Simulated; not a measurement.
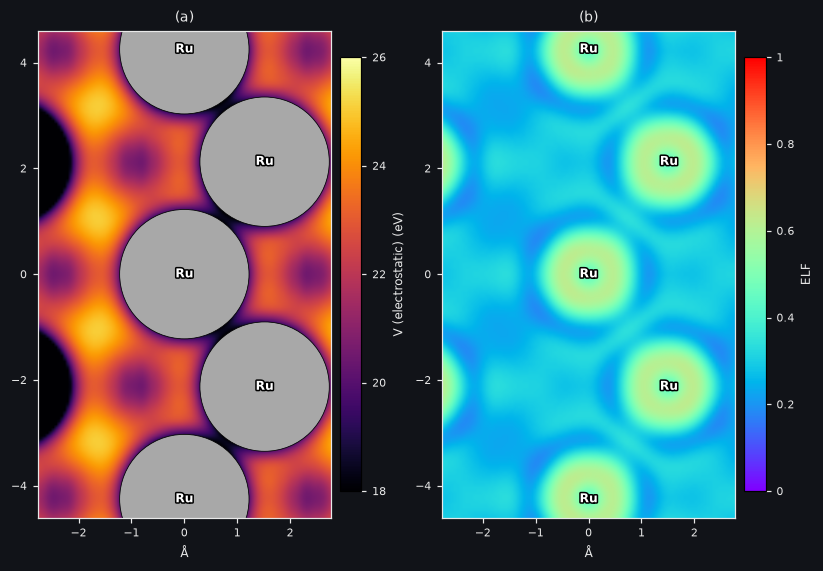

Figure 1: Ru. (a) electrostatic potential (local pseudopotential plus Hartree) felt by an electron; (b) electron localisation function on the (100) plane of the conventional cell. Grey discs cover the atomic cores in the potential map.

Space group Cmcm; changed on purpose from its base cell (mode 5 frozen in at +0.047 Å, equal normal strain along x and y +0.0400); not relaxed (largest force 0.6 eV/Å); computed pressure about −21 GPa in this cell; computed without spin polarisation; PAW files of the earlier set (soft_1).

The calculation used an electronic-structure code, DFT PBEsol, scalar-relativistic, plane waves, PAW.

Input

```
crystal:
  lattice:
    - [2.7972721434, 0.0, 0.0]
    - [-1.3986360717, 2.4225087375, 0.0]
    - [0.0, 0.0, 4.2523798378]
  atoms:
    - { symbol: Ru, position: [0.3433576522, 0.6867153044, 0.25] }
    - { symbol: Ru, position: [0.6566423478, 0.3132846956, 0.75] }
basis:
  ecutwfc: 420
kpoints:
  mp_grid: { grid: [18, 18, 10] }
hamiltonian:
  xc: pbesol
  pseudopotentials: { kind: paw, paw: { folder: soft_1 } }
scf:
  occupations: { method: gaussian, width: 0.15 }
output:
  forces: true
  stress: true
  eigenvalues: true
  write_density: true
  write_potential: true
  elf: true
  volumetric_format: npy
```

Run with:

```sh
dft run input.yaml --threads 1 --pin off --max-ram 2048MiB --backend cpu --events-out ev --progress --plain --runs-dir out
```

Below, planes, directions and counts refer to the conventional cell (a = 2.80 Å, b = 4.85 Å, c = 4.25 Å, α = 90.00°, β = 90.00°, γ = 90.00°).

### What does the map show?

The plane passes through Ru nuclei.
Ru–Ru (2.61 Å): the ELF is about 0.35 at the midpoint.
The features right at Ru lie inside the PAW spheres, where the map follows smoothed inner orbitals and isn't to be read closely.
Outside the cores the potential energy rises away from the atoms and is highest about 1.9 Å from the nearest atoms; its zero is arbitrary.

### Does the calculation give a band gap?

It has no gap at the Fermi level at this level of theory.

Run time: the PBEsol single point behind this (2 atoms in its input) took 9.8 s of wall time on one thread of Intel Xeon 6975P-C (Granite Rapids), with a peak memory of 0.55 GiB. The host was shared, and the program was a development build.
